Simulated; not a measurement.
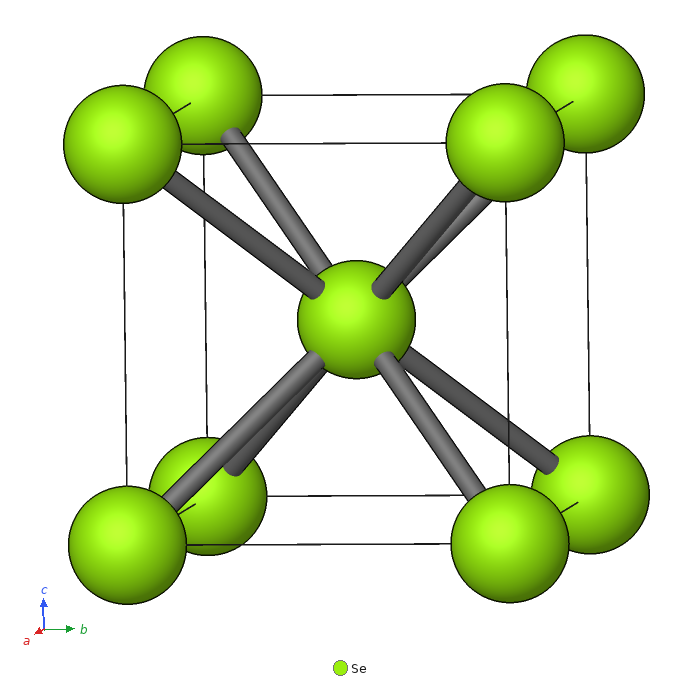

Drawn in the ball-and-stick manner and seen slightly off an axis. The frame is the drawn cell (a repeat of the simulation cell); atoms at its boundary are shown with their periodic copies.

Lattice: a = 3.415 Å, b = 3.473 Å, c = 3.634 Å, α = 88.38°, β = 86.74°, γ = 91.05°.

Bonds shown: Se–Se up to 3.37 Å (cut-off distances).

### Count the atoms in the cell.

2 (selenium), counting shared atoms by their share.

### What pseudo-symmetry does the cell have?

Strictly the space group is P-1 (No. 2, within 0.01 Å). It is a distorted form of a body-centred cubic structure, space group Im-3m (No. 229) within 0.45 Å: body-centred cubic (W type).

The model was built from a structure listed in the Materials Project. Earlier steps of the study may have refined or changed the cell and positions. It was set up as input for a calculation with the program.

The PBE single point behind this lasted 0.02 s of wall time on one thread (processor not recorded). The command was `dft run input.yaml --threads 1 --pin off --max-ram 1331MiB --backend cpu --events-out ev --progress --plain --runs-dir out`. The program was a development build.
